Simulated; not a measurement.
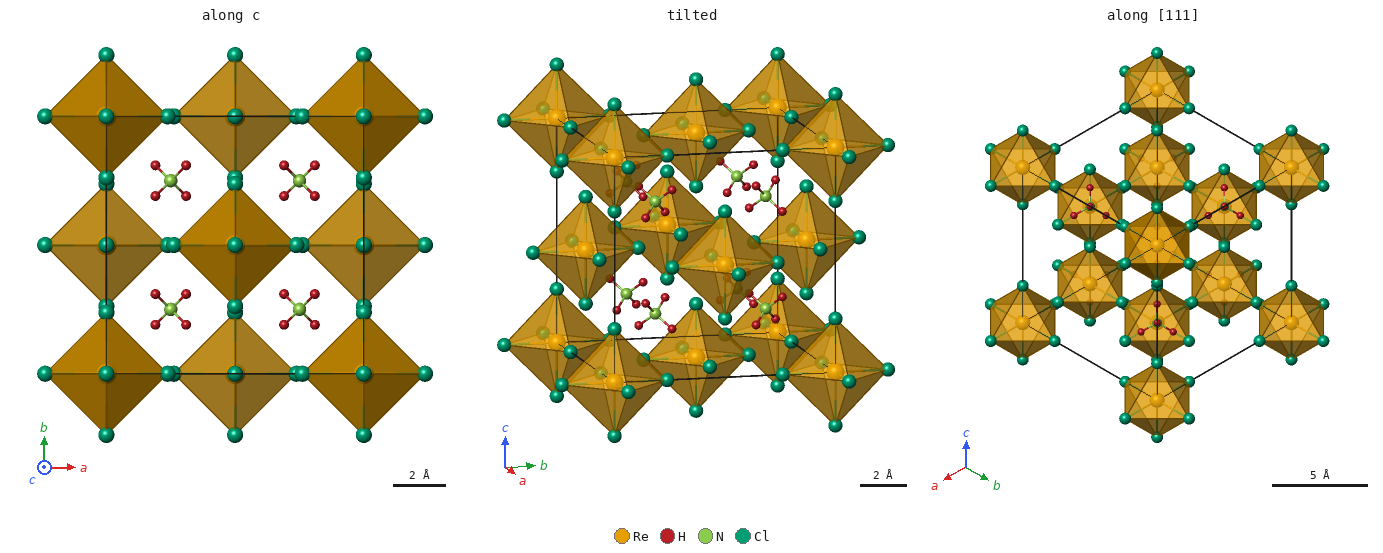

This polyhedral model is shown along the c axis, slightly off an axis and along [111]. The wireframe shows the conventional unit cell. A few atoms beyond the faces are included.

Edges and angles: a = 10.02 Å, b = 10.02 Å, c = 10.02 Å, α = 90.00°, β = 90.00°, γ = 90.00°.

Bonding distances used: Cl–Re up to 3.00 Å, H–N up to 1.32 Å (cut-off distances).

The composition is ReH$_{8}$N$_{2}$Cl$_{6}$.

**Which Bravais lattice does it have?**

Face-centred cubic.

**What lies around Re?**

Six Cl in an octahedral arrangement at about 2.4 Å.

**What extended units do the bonds make?**

The bonds build separate ReCl6 and H4N groups.

Source of the structure: a structure listed in the Materials Project. Earlier steps of the study may have refined or changed the cell and positions. A calculation with the program used it as input.

A run of the calculation behind this (17 atoms in its input) needed 67 s on one thread of Arm Neoverse V2. The host was shared, so the time is rough. The program was a development build.
